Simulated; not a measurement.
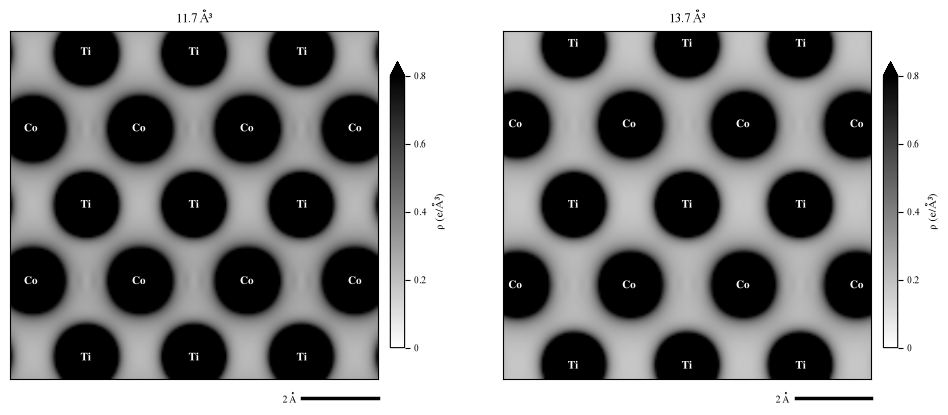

TiCo. The valence electron density of cells scaled evenly to different volumes (given per atom above each panel), on the (101) plane of each (indices in the axes of the cell below), at one length scale and on one colour scale.

A structure from a database of computed crystals, not necessarily the ambient phase; spin-polarised.

Computed with DFT PBE, scalar-relativistic, plane waves, PAW.

In a PAW calculation such maps are meaningful between the atoms, not at the nuclei.

The largest cell:

```
CELL_PARAMETERS angstrom
3.01515 0.00000 0.00000
0.00000 3.01515 0.00000
0.00000 0.00000 3.01515
ATOMIC_POSITIONS crystal
Ti 0.00000 0.00000 0.00000
Co 0.50000 0.50000 0.50000
```

| volume (Å³/atom) | Ti–Co contact in the plane (Å) | ρ at its midpoint (e/Å³) | pressure (GPa) | largest moment (μB) | 
| --- | --- | --- | --- | --- |
| 11.71 | 2.478 | 0.340 | 26.8 | 0.58 | 
| 12.11 | 2.506 | ? | ? | ? | 
| 13.71 | 2.611 | 0.277 | −4.6 | 1.04 | 

Question: Estimate the missing row, and compare with the calculation.

Answer: Over the known rows ln ρ falls by 1.54 per Å of Ti–Co distance (the line through the two), which gives 0.326 e/Å³ at 2.506 Å; the calculation gives 0.325 e/Å³. For the pressure, a straight line in volume between the neighbouring rows gives 20.5 GPa; the calculation gives 18.4, lower because pressure rises ever faster on compression. For the largest moment, a straight line in volume between the neighbouring rows gives 0.67 μB; the calculation gives 0.70.

Timing: 3 timed runs behind this (PBE single point; inputs of 2 atoms) took 21 to 23 s of wall time each, on one thread of Arm Neoverse N1. Launch command: `dft run input.yaml --threads 1 --pin off --max-ram 2560MiB --backend cpu --events-out ev --progress --plain --runs-dir out`. The hosts were shared, so the times are rough. The program was a development build.
